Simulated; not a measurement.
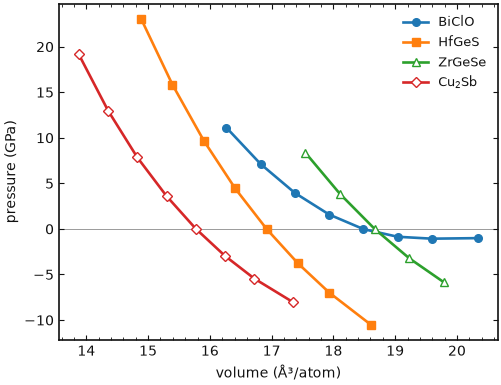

The picture above shows the pressure against volume, with one curve for each compound, for BiClO, Cu₂Sb, HfGeS and ZrGeSe (all in space group P4/nmm (No. 129)).

How it was computed, with an electronic-structure code: third-order Birch-Murnaghan fit to density functional energies at scaled volumes of the given relaxed cell, shape and atoms relaxed at each volume (as far as symmetry leaves them free); energies count from the fitted minimum; plane waves with PAW datasets, Γ-centred k mesh. Level: PBEsol, no spin polarisation.

```json
{"setting": "wave cutoff", "value": "420 eV"}
{"setting": "occupations", "value": "Gaussian"}
```

Settings that differ: BiClO: k mesh 6×6×4, smearing width 0.02 eV; HfGeS: k mesh 10×10×6, smearing width 0.1 eV; ZrGeSe: k mesh 10×10×4, smearing width 0.1 eV; Cu2Sb: k mesh 10×10×6, smearing width 0.1 eV.

Order the curves by fitted equilibrium volume, smallest first.

Answer. Cu₂Sb 15.77, HfGeS 16.92, BiClO 18.54, ZrGeSe 18.67 Å³/atom.

Order the curves by fitted bulk modulus, smallest first.

Answer. BiClO 34, Cu₂Sb 108, ZrGeSe 116, HfGeS 136 GPa.

Caveats: pressure derivative unusual (BiClO).

The computed values:

BiClO:
```csv
volume (Å³/atom),pressure (GPa)
16.267,11.12
16.822,7.12
17.376,3.95
17.931,1.58
18.486,-0.02
19.040,-0.86
19.595,-1.07
20.334,-1.01
```

HfGeS:
```csv
volume (Å³/atom),pressure (GPa)
14.888,23.04
15.395,15.82
15.903,9.67
16.410,4.44
16.918,0.00
17.425,-3.77
17.933,-6.99
18.610,-10.53
```

ZrGeSe:
```csv
volume (Å³/atom),pressure (GPa)
17.548,8.35
18.108,3.83
18.668,0.00
19.228,-3.22
19.788,-5.85
```

Cu₂Sb:
```csv
volume (Å³/atom),pressure (GPa)
13.879,19.14
14.352,12.98
14.825,7.85
15.299,3.60
15.772,0.02
16.245,-2.96
16.718,-5.44
17.349,-8.05
```

Wall times with 6 atoms in the input, where recorded: PBEsol fixed-volume relaxation (25 runs), 23 s to 3.4 min each on one thread; PBEsol cell relaxation (4 runs), 8.3 s to 4.5 min each on 1 to 4 threads. They ran on various Arm Neoverse and Intel Xeon processors. Launch command of the longest: `dft run input.yaml --threads 1 --pin off --max-ram 2560MiB --backend cpu --events-out ev --progress --plain --runs-dir out`. The times give a sense of scale, and aren't a controlled comparison. The hosts were shared, and the program was a development build.
